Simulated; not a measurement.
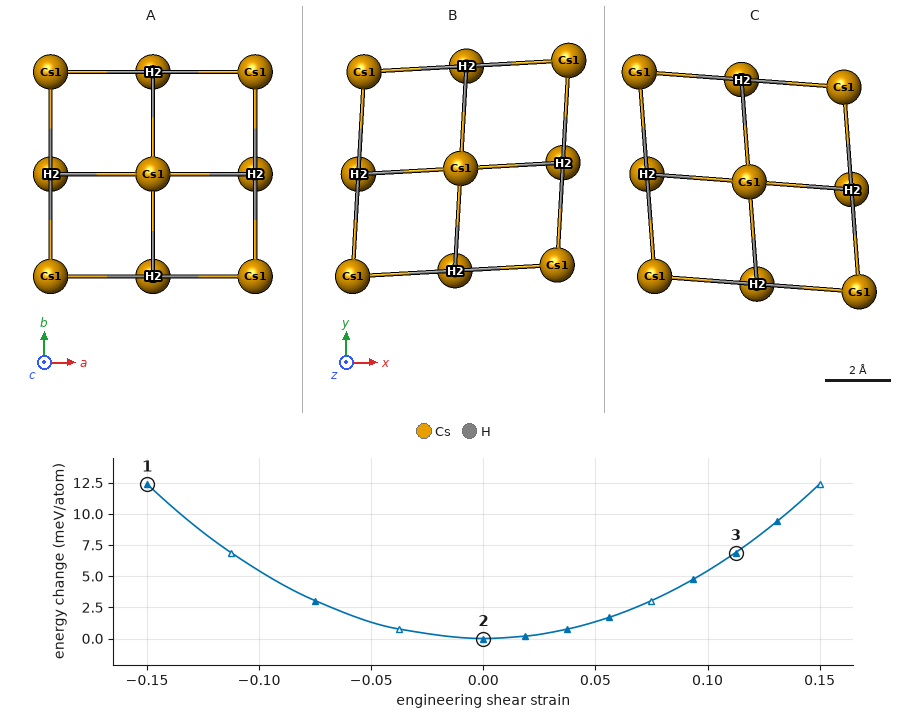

Energy scan for a crystal of CsH (Fm-3m), in which the cell is strained in shear in the xy plane, with the atoms kept at their fractional coordinates. x, y and z are the Cartesian axes of the input. The frames are shuffled; the numbered points of the plot belong to them. Hollow markers are points alike by symmetry, not computed again. Style: ball-and-stick. Shown: the conventional cell (4 times the calculation's cell), along the c axis. Lengths and directions refer to the drawn axes.

Level of theory: DFT PBEsol, scalar-relativistic, plane waves, PAW. (plane-wave cutoff 420 eV; k-point mesh 8 × 8 × 8; occupations gaussian; smearing width 0.05 eV; no spin polarisation). Energies (free energies at the smearing named) are counted from the cell as listed in its source, which wasn't relaxed.

Match the frames to the points.

Point 1 is frame C (the strain −0.15, 12.4 meV/atom); 2 is frame A (the strain 0.00, 0.0 meV/atom); 3 is frame B (the strain 0.1125, 6.9 meV/atom). The lowest computed point lies at the strain 0.00 (0.0 meV/atom). At the ends of the scan the energy is 12.4 meV/atom (−0.15) and 12.4 meV/atom (0.15). The distortion takes the space group from Fm-3m to Immm. At the strain −0.15 the cell of the drawing goes a 6.376 → 6.394 Å, b 6.376 → 6.394 Å, γ 90.0° → 98.6°.

Run times: 9 of the runs behind this (PBEsol single point; inputs of 2 atoms) took 1.3 to 4.5 s of wall time each (median 3.4 s), on one thread (processor not recorded). The program was a development build.
